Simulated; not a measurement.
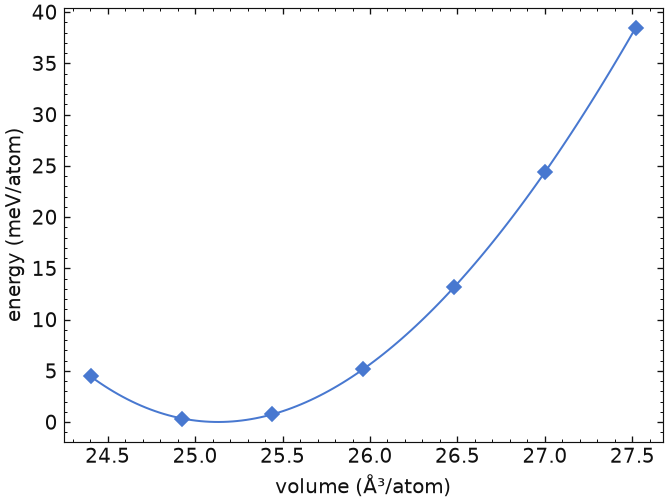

The picture above shows the energy against volume for YSn₃, space group Pm-3m (No. 221).

The given structure:
```yaml
crystal:
  lattice:
    - [4.70033, 0.00000, 0.00000]
    - [0.00000, 4.70033, 0.00000]
    - [0.00000, 0.00000, 4.70033]
  atoms:
    - { symbol: Sn, position: [0.00000, 0.50000, 0.50000] }
    - { symbol: Sn, position: [0.50000, 0.00000, 0.50000] }
    - { symbol: Sn, position: [0.50000, 0.50000, 0.00000] }
    - { symbol: Y, position: [0.00000, 0.00000, 0.00000] }
```

Method: all-electron LAPW DFT, no spin polarisation; energies at scaled volumes of the given cell, shape and fractions fixed, counted from the fit's minimum, third-order Birch-Murnaghan fit. Level: PBEsol.

```csv
setting,value
k mesh,6×6×6
occupations,Fermi–Dirac
smearing width,0.05 eV
potentials,"all electron LAPW, scalar relativistic"
program settings,basis error eV/atom 0.001
```

From this curve and the settings, what does the calculation give for the pressure at the same points?

The pressure falls from 2.03 GPa at volume 24.40 Å³/atom to −4.77 GPa at 27.52 Å³/atom, and changes sign near 25.14 Å³/atom.

```csv
volume (Å³/atom),pressure (GPa)
24.40,2.03
24.92,0.54
25.44,-0.77
25.96,-1.93
26.48,-2.98
27.00,-3.92
27.52,-4.77
```

Timing: the PBEsol equation of state behind this (4 atoms in its input) took 57 s on 2 threads of Arm Neoverse V2. The host was shared, and the program was a development build.
